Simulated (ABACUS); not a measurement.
## PbTe: band-structure run (part 1 of 2)

The run: band-structure run of PbTe (Fm-3m, 2 atoms in the cell). Method and program: Kohn-Sham DFT of a periodic cell, WC, SG15 ONCV 1.2 PBE, no spin polarisation (ABACUS 3.10.1).

The structure derives from an entry of the Crystallography Open Database. It belongs to a series of runs on one base structure; here: bands on the converged density.

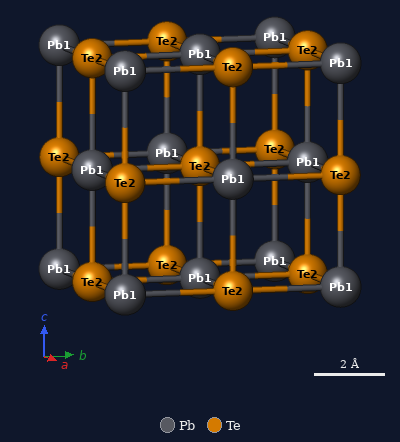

The input geometry (ball-and-stick view of the cell 4 times as large as that of the calculation, set on its symmetry axes, seen slightly off an axis; atoms are numbered from 1 in the order of the input). Near neighbours in the crystal (not all of them lie inside the picture): Pb has 6 Te at 3.23 Å; Te has 6 Pb at 3.23 Å.

## The input
```
INPUT_PARAMETERS
suffix              TePb
calculation         nscf
basis_type          pw
pseudo_dir          ./
symmetry            -1
dft_functional      wc
ecutwfc             83.0
pseudo_rcut         10
nspin               1
nbands              25
ks_solver           dav
smearing_method     fd
smearing_sigma      0.00367493
scf_thr             1e-08
scf_nmax            100
mixing_type         broyden
mixing_beta         0.7
init_chg            file
pw_diag_thr         1e-07
out_band            1
kpar                4
```

## File STRU
```
ATOMIC_SPECIES
Pb 207.2000 Pb_ONCV_PBE-1.2.upf
Te 127.6000 Te_ONCV_PBE-1.2.upf

LATTICE_CONSTANT
1.8897261246

LATTICE_VECTORS
-3.2310000000 0.0000000000 3.2310000000
0.0000000000 3.2310000000 3.2310000000
-3.2310000000 3.2310000000 0.0000000000

ATOMIC_POSITIONS
Direct

Pb
0.0
1
0.0000000000 0.0000000000 0.0000000000 1 1 1

Te
0.0
1
0.5000000000 0.5000000000 0.5000000000 1 1 1
```

## File KPT
```
K_POINTS
12
Line
0.00000000 0.00000000 0.00000000 10 // G
0.50000000 0.00000000 0.50000000 10 // X
0.50000000 0.25000000 0.75000000 10 // W
0.37500000 0.37500000 0.75000000 10 // K
0.00000000 0.00000000 0.00000000 10 // G
0.50000000 0.50000000 0.50000000 10 // L
0.62500000 0.25000000 0.62500000 10 // U
0.50000000 0.25000000 0.75000000 10 // W
0.50000000 0.50000000 0.50000000 10 // L
0.37500000 0.37500000 0.75000000 1 // K
0.62500000 0.25000000 0.62500000 10 // U
0.50000000 0.00000000 0.50000000 1 // X
```

Hardware: 4 threads of Intel Xeon @ 2.50GHz (Skylake/Cascade Lake), 16 GiB of memory available, shared host.

Run as:
```bash
OMP_NUM_THREADS=1 mpirun -np 4 abacus > log
```

## What the program printed
```
ABACUS v3.10.1

               Atomic-orbital Based Ab-initio Computation at UStc

 ------------------------------------------------------------------------------------

 READING GENERAL INFORMATION
                           global_out_dir = OUT.TePb/
                           global_in_card = INPUT
                               pseudo_dir = ./
                              orbital_dir =
                                    DSIZE = 4
                                    GSIZE = 1

 READING UNITCELL INFORMATION
                                    ntype = 2
                  lattice constant (Bohr) = 1.88973
              lattice constant (Angstrom) = 1

 READING ATOM TYPE 1
                               atom label = Pb
                      L=0, number of zeta = 1
                      L=1, number of zeta = 1
                      L=2, number of zeta = 1
             number of atom for this type = 1

 READING ATOM TYPE 2
                               atom label = Te
                      L=0, number of zeta = 1
                      L=1, number of zeta = 1
                      L=2, number of zeta = 1
             number of atom for this type = 1

                        TOTAL ATOM NUMBER = 2
DIRECT COORDINATES
    atom                   x                   y                   z     mag                  vx                  vy                  vz
taud_Pb1            0.0000000000        0.0000000000        0.0000000000  0.0000        0.0000000000        0.0000000000        0.0000000000
taud_Te1            0.5000000000        0.5000000000        0.5000000000  0.0000        0.0000000000        0.0000000000        0.0000000000

                          Volume (Bohr^3) = 455.237
                             Volume (A^3) = 67.4591

 Lattice vectors: (Cartesian coordinate: in unit of a_0)
               -3.231                  +0              +3.231
                   +0              +3.231              +3.231
               -3.231              +3.231                  +0
 Reciprocal vectors: (Cartesian coordinate: in unit of 2 pi/a_0)
            -0.154751           -0.154751           +0.154751
            +0.154751           +0.154751           +0.154751
            -0.154751           +0.154751           -0.154751
 The esolver type has been set to : ksdft_pw

                PAO radial cut off (Bohr) = 10

 Read in pseudopotential file is Pb_ONCV_PBE-1.2.upf
                     pseudopotential type = NC
          exchange-correlation functional = PBE
                 nonlocal core correction = 0
                        valence electrons = 14
                                     lmax = 3
                           number of zeta = 0
                     number of projectors = 8
                           L of projector = 0
                           L of projector = 0
                           L of projector = 1
                           L of projector = 1
                           L of projector = 2
                           L of projector = 2
                           L of projector = 3
                           L of projector = 3
 XC functional updated to : wc
          exchange-correlation functional = WC
                PAO radial cut off (Bohr) = 10

 Read in pseudopotential file is Te_ONCV_PBE-1.2.upf
                     pseudopotential type = NC
          exchange-correlation functional = PBE
                 nonlocal core correction = 0
                        valence electrons = 16
                                     lmax = 2
                           number of zeta = 0
                     number of projectors = 6
                           L of projector = 0
                           L of projector = 0
                           L of projector = 1
                           L of projector = 1
                           L of projector = 2
                           L of projector = 2
 XC functional updated to : wc
          exchange-correlation functional = WC
     initial pseudo atomic orbital number = 0

 SETUP THE ELECTRONS NUMBER
            electron number of element Pb = 14
      total electron number of element Pb = 14
            electron number of element Te = 16
      total electron number of element Te = 16
            AUTOSET number of electrons:  = 30
                           occupied bands = 15
                                   NBANDS = 25
                                   NLOCAL = 18

%%%%%%%%%%%%%%%%%%%%%%%%%%%%%%%%%%%%%%%%%%%%%%%%%%%%%%%%%%%%%%%%%%%%%%%%%%%%%%%%%%%%%%%%%%%%%%%%%%%%%%%%%%
 Warning: the number of valence electrons in pseudopotential > 4 for Pb: [Xe] 4f14 5d10 6s2 6p2
 Warning: the number of valence electrons in pseudopotential > 6 for Te: [Kr] 4d10 5s2 5p4
 Pseudopotentials with additional electrons can yield (more) accurate outcomes, but may be less efficient.
 If you're confident that your chosen pseudopotential is appropriate, you can safely ignore this warning.
%%%%%%%%%%%%%%%%%%%%%%%%%%%%%%%%%%%%%%%%%%%%%%%%%%%%%%%%%%%%%%%%%%%%%%%%%%%%%%%%%%%%%%%%%%%%%%%%%%%%%%%%%%

 SETUP THE PLANE WAVE BASIS
 energy cutoff for charge/potential (unit:Ry) = 332
            fft grid for charge/potential = [ 54, 54, 54 ]
                        fft grid division = [ 1, 1, 1 ]
        big fft grid for charge/potential = [ 54, 54, 54 ]
                                     nbxx = 157464
                                     nrxx = 157464

 SETUP PLANE WAVES FOR CHARGE/POTENTIAL
                    number of plane waves = 46367
                         number of sticks = 1711

 PARALLEL PW FOR CHARGE/POTENTIAL
     PROC   COLUMNS(POT)             PW
        1           1711          46367
 --------------- sum -------------------
        1           1711          46367
                            number of |g| = 421
                                  max |g| = 29.9827
                                  min |g| = 0

----------- Double Check Mixing Parameters Begin ------------
mixing_type: broyden
mixing_beta: 0.7
mixing_gg0: 1
mixing_gg0_min: 0.1
mixing_ndim: 8
----------- Double Check Mixing Parameters End ------------

 SETUP K-POINTS
                                    nspin = 1
                                   nkstot = 102
K-POINTS DIRECT COORDINATES
 KPOINTS    DIRECT_X    DIRECT_Y    DIRECT_Z  WEIGHT
       1  0.00000000  0.00000000  0.00000000  1.0000
       2  0.05000000  0.00000000  0.05000000  1.0000
       3  0.10000000  0.00000000  0.10000000  1.0000
       4  0.15000000  0.00000000  0.15000000  1.0000
       5  0.20000000  0.00000000  0.20000000  1.0000
       6  0.25000000  0.00000000  0.25000000  1.0000
       7  0.30000000  0.00000000  0.30000000  1.0000
       8  0.35000000  0.00000000  0.35000000  1.0000
       9  0.40000000  0.00000000  0.40000000  1.0000
      10  0.45000000  0.00000000  0.45000000  1.0000
      11  0.50000000  0.00000000  0.50000000  1.0000
      12  0.50000000  0.02500000  0.52500000  1.0000
      13  0.50000000  0.05000000  0.55000000  1.0000
      14  0.50000000  0.07500000  0.57500000  1.0000
      15  0.50000000  0.10000000  0.60000000  1.0000
      16  0.50000000  0.12500000  0.62500000  1.0000
      17  0.50000000  0.15000000  0.65000000  1.0000
      18  0.50000000  0.17500000  0.67500000  1.0000
      19  0.50000000  0.20000000  0.70000000  1.0000
      20  0.50000000  0.22500000  0.72500000  1.0000
      21  0.50000000  0.25000000  0.75000000  1.0000
      22  0.48750000  0.26250000  0.75000000  1.0000
      23  0.47500000  0.27500000  0.75000000  1.0000
      24  0.46250000  0.28750000  0.75000000  1.0000
      25  0.45000000  0.30000000  0.75000000  1.0000
      26  0.43750000  0.31250000  0.75000000  1.0000
      27  0.42500000  0.32500000  0.75000000  1.0000
      28  0.41250000  0.33750000  0.75000000  1.0000
      29  0.40000000  0.35000000  0.75000000  1.0000
      30  0.38750000  0.36250000  0.75000000  1.0000
[... 72 further k points ...]

           k-point number in this process = 26
       minimum distributed K point number = 25

[... K-POINTS CARTESIAN COORDINATES: 26 rows ...]

[... K-POINTS DIRECT COORDINATES: 26 rows ...]

 SETUP PLANE WAVES FOR WAVE FUNCTIONS
     energy cutoff for wavefunc (unit:Ry) = 83
              fft grid for wave functions = [ 54, 54, 54 ]
                    number of plane waves = 6879
                         number of sticks = 475

 PARALLEL PW FOR WAVE FUNCTIONS
     PROC   COLUMNS(POT)             PW
        1            475           6879
 --------------- sum -------------------
        1            475           6879

 SETUP NONLOCAL PSEUDOPOTENTIALS IN PLANE WAVE BASIS
 Pb non-local projectors:
 projector 1 L=0
 projector 2 L=0
 projector 3 L=1
 projector 4 L=1
 projector 5 L=2
 projector 6 L=2
 projector 7 L=3
 projector 8 L=3
 Te non-local projectors:
 projector 1 L=0
 projector 2 L=0
 projector 3 L=1
 projector 4 L=1
 projector 5 L=2
 projector 6 L=2
      TOTAL NUMBER OF NONLOCAL PROJECTORS = 50

 Init Non-Local PseudoPotential table :
 Init Non-Local-Pseudopotential done.

                                     npwx = 5841

 -------------------------------------------
 NONSELF-CONSISTENT
 -------------------------------------------
                                 init_chg = file
 try to read charge from file
 Read in the charge density: OUT.TePb//TePb-CHARGE-DENSITY.restart

 PW ALGORITHM --------------- ION=   1  ELEC=   1--------------------------------

 k(1/102) Iter steps (avg)=12 threshold=1e-07
```
